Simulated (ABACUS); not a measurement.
System: Re, space group Fm-3m (No. 225).

Starting cell:
```xyz
1
Lattice="0.0000 1.9750 1.9750 1.9750 0.0000 1.9750 1.9750 1.9750 0.0000" Properties=species:S:1:pos:R:3 pbc="T T T"
Re    0.0000    0.0000    0.0000
```

Calculation (ABACUS 3.10.1): DFT in plane waves or numerical atomic orbitals with pseudopotentials, no spin polarisation; energies at scaled volumes of the given cell, shape and fractions fixed, counted from the fit's minimum, third-order Birch-Murnaghan fit. Level: PBE.

- k mesh: 12×12×12
- occupations: Fermi–Dirac
- smearing width: 0.05 eV
- potentials: PseudoDojo NC SR 0.4.1 PBE standard
- wave cutoff: 993.2 eV
- density cutoff: 3973 eV
- program settings: basis pw

Describe the result: the energy and pressure against volume. The volume takes the values 14.48, 14.79, 15.10, 15.41, 15.72, 16.02, 16.33 Å³/atom.

A third-order Birch–Murnaghan fit gives V0 = 15.00 Å³/atom, B0 = 364 GPa and B′ = 4.5. The energy is 22 meV/atom at volume 14.48 Å³/atom and 115 meV/atom at 16.33 Å³/atom; the lowest computed point is at volume 15.10 Å³/atom (1 meV/atom). The pressure falls from 13.75 GPa at volume 14.48 Å³/atom to −25.63 GPa at 16.33 Å³/atom, and changes sign near 15.00 Å³/atom.

```csv
volume (Å³/atom),energy (meV/atom),pressure (GPa)
14.48,22,13.75
14.79,3,5.21
15.10,1,-2.42
15.41,12,-9.25
15.72,36,-15.34
16.02,70,-20.78
16.33,115,-25.63
```

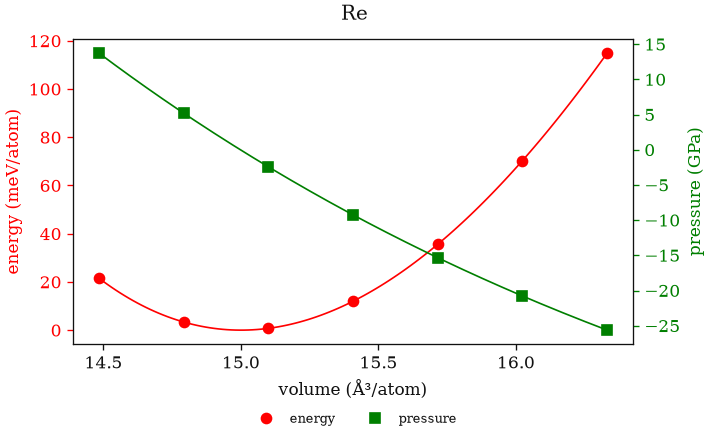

Run times: 8 timed runs behind this (PBE equation of state) needed 4.2 to 31 s of wall time each (median 4.5 s), on 4 MPI ranks of Intel Xeon Platinum 8488C (Sapphire Rapids). Launch command: `OMP_NUM_THREADS=1 mpirun -np 4 abacus > log`. The hosts were shared, so the times are rough.
